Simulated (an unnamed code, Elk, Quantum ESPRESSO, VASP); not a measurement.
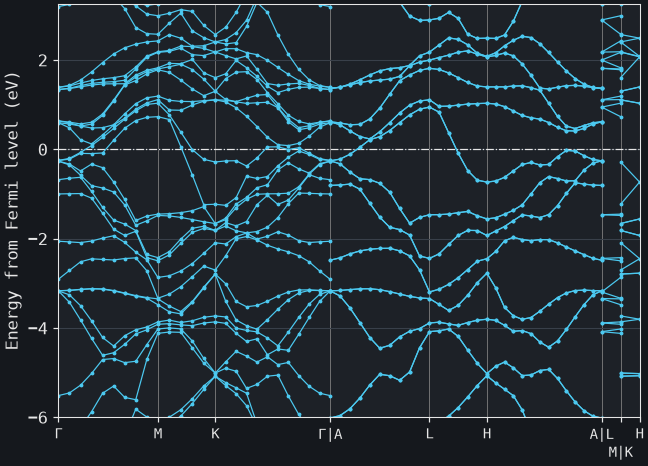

Band structure. Energies are counted from the Fermi level.

**Which of these calculations gave it?**
A. AlV$_{2}$C, space group P6_3/mmc (No. 194), 8 atoms in the cell (a = 2.888 Å, c = 13.105 Å (hexagonal axes)); LDA
B. wurtzite GaN, space group P6_3mc, 4 atoms in the cell (a = 3.218 Å, c = 5.245 Å (hexagonal axes)); PBE
C. rocksalt LiCl, space group Fm-3m, 2 atoms in the primitive cell (cubic a = 5.130 Å); LDA
D. HfB, space group Immm, 2 atoms in the primitive cell, strain shear xy of −0.02 (a = 3.27 Å, b = 3.27 Å, c = 3.23 Å, α = 60.33°, β = 60.33°, γ = 60.66°); PBEsol

A. A metal: bands cross the Fermi level along this path. At K the nearest levels lie 0.29 eV below and 1.11 eV above the Fermi level. A hexagonal (primitive) lattice: the path Γ–M–K–Γ|A–L–H–A|L–M|K–H runs through the special points of its Brillouin zone.

Method: LDA, GBRV 1.5 LDA, collinear spin, ferromagnetic start that ends with little or no moment, no spin-orbit coupling, 11×11×2 k mesh, 612 eV cutoff, Fermi-Dirac smearing of 0.05 eV (Quantum ESPRESSO 7.5).

The cell is at −9 GPa in this functional. The cell comes from a database of computed structures, and whether it is the stable form of this composition wasn't checked. Bands are joined in order of energy, so crossings between the computed points show as kinks or gaps.

Timing: LDA band structure in Quantum ESPRESSO (8 atoms), 6 min on 2 MPI ranks. The hosts were shared.
